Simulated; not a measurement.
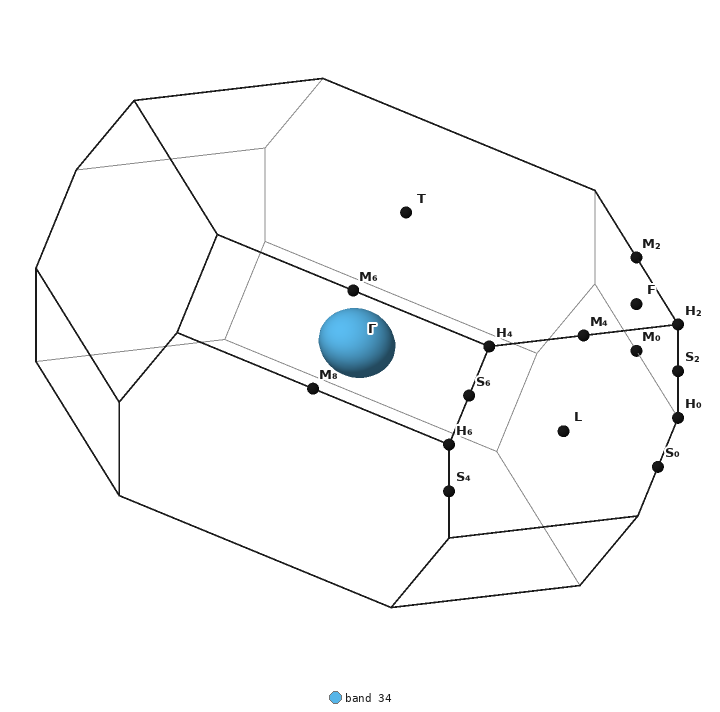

Constant-energy surfaces of K$_{4}$HgP$_{2}$ in space group R-3m, 0.10 eV above the conduction-band minimum (one colour a band).

Computed with DFT LDA, scalar-relativistic, plane waves, PAW; levels and slopes on a dense k mesh at the converged density. No spin polarisation. Mesh 18×18×18, interpolated with the band slopes. Unrelaxed database geometry.

Masses come from a second pass at points close to the extrema; at the energies drawn a band may no longer be parabolic.

Where are the valleys, how many are there, and what are their masses?

Answer. Band 34 forms the conduction edge. Within this energy: one minimum at Γ, principal masses 0.23, 0.30 and 0.30 mₑ. Further from the edge, not drawn: three equivalent minima at L, 0.56 eV above the edge, principal masses 0.71, 1.51 and 2.80 mₑ.

Spin-orbit coupling, left out here, can change the gap, its kind, the place of the band edges and the masses, since the compound holds Hg.

Time for the whole run: 6.2 min on 2 threads of Arm Neoverse N1, with other jobs on the host, peak memory 2.4 GiB.
